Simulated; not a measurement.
System: MgZnO₂, space group R-3m (No. 166).

Structure:
```yaml
crystal:
  lattice:
    - [1.52181, 0.87862, 4.94647]
    - [-1.52181, 0.87862, 4.94647]
    - [0.00000, -1.75724, 4.94647]
  atoms:
    - { symbol: Mg, position: [0.00000, 0.00000, 0.00000] }
    - { symbol: Zn, position: [0.50000, 0.50000, 0.50000] }
    - { symbol: O, position: [0.25291, 0.25291, 0.25291] }
    - { symbol: O, position: [0.74709, 0.74709, 0.74709] }
```

Calculation: deformation of a crystal at fixed volume, lengths along the axis scaled against those across it, fractional coordinates fixed, by plane-wave density functional theory with PAW datasets, free energies less that of the undisturbed cell, pressure positive in compression; scalar-relativistic. Level: LDA, no spin polarisation.

- wave cutoff: 420 eV
- k mesh: 12×12×12
- occupations: Gaussian
- smearing width: 0.05 eV
- k shift: (0, 0, 0) (mesh steps)
- start: as given
- path: axial
- axis direction: (0, 0, 1) (Cartesian unit vector)

Describe the result: the energy change, pressure and gap on the k mesh against relative axial ratio. The relative axial ratio takes the values 0.85, 0.92, 1.00, 1.10, 1.20.

The energy change is 100 meV/atom at relative axial ratio 0.85 and 179 meV/atom at 1.20; the lowest computed point is at relative axial ratio 1.00 (0 meV/atom). The pressure rises from −13.035 GPa at relative axial ratio 0.85 to −12.557 GPa at 1.20. The gap on the k mesh stays open and runs from 1.934 eV at relative axial ratio 0.85 to 1.410 eV at 1.20, with its largest value, 2.339 eV, at 1.00.

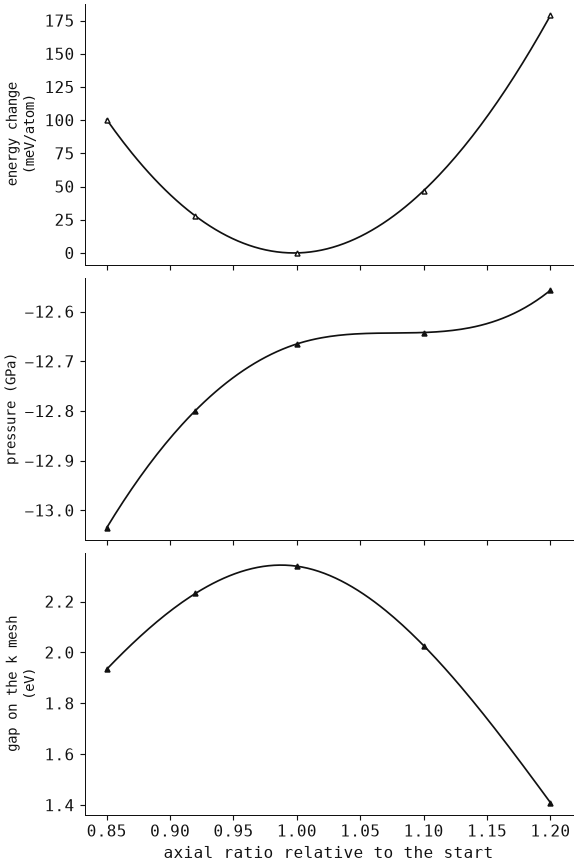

Note: reference crystal is not relaxed; the atomic fractions, and in a volume scan the shape, are frozen while scaling, which makes layered, chain and framework solids too stiff.

Timing: 5 of the runs behind this (LDA single point; inputs of 4 atoms) took 4 to 4.5 s of wall time each (median 4.2 s), on one thread (processor not recorded). Launch command: `dft run input.yaml --threads 1 --pin off --max-ram 1228MiB --backend cpu --events-out ev --progress --plain --runs-dir out`. The program was a development build.
